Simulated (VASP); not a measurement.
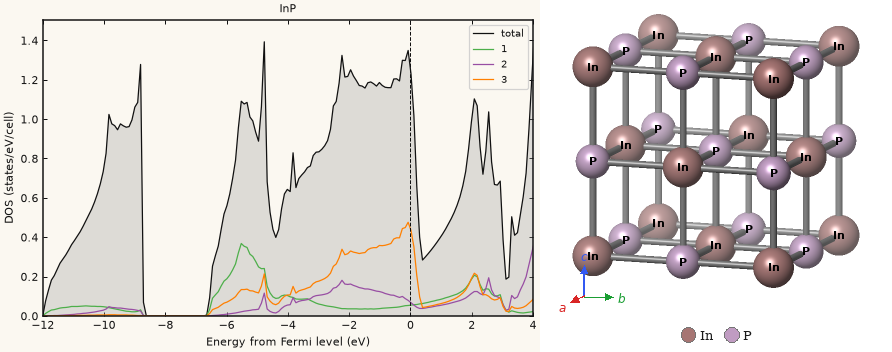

Density of states, beside the structure. Energies are counted from the Fermi level. The partial curves are projected inside the PAW spheres; the rest of the total lies in parts that aren't drawn and between the spheres.

Structure: rocksalt InP, space group Fm-3m, 2 atoms in the primitive cell; cubic a = 5.538 Å.

Level of theory: PBEsol, VASP PAW PBE potentials, release 64 (In_d, P), no spin polarisation, no spin-orbit coupling, 8×8×8 k mesh in the self-consistent step, 520 eV cutoff, Gaussian smearing of 0.02 eV; code VASP 6.6.1.

**The numbered curves are projections. Which is which? The candidates: In p, In s, P p.**

1 is In s; 2 is In p; 3 is P p.

**What is the density of states at the Fermi level?**

It is a metal. The density of states is about 1.2 per eV and cell at the Fermi level (mean within 0.1 eV) and changes fast nearby: within 0.3 eV it runs from 0.4 to 1.3 per eV and cell.

The density of states was taken on a 12×12×12 mesh with the tetrahedron method. The PAW data sets were made with another functional. Spin-orbit coupling is left out, which matters for In. The usual form of InP is zincblende.

The VASP run behind this (2 atoms in its input) needed 65 s on one MPI rank of Intel Xeon Platinum 8259CL (Skylake/Cascade Lake). Launch command: `mpirun -np 1 vasp_std > vasp.out`. The host was shared with other jobs.
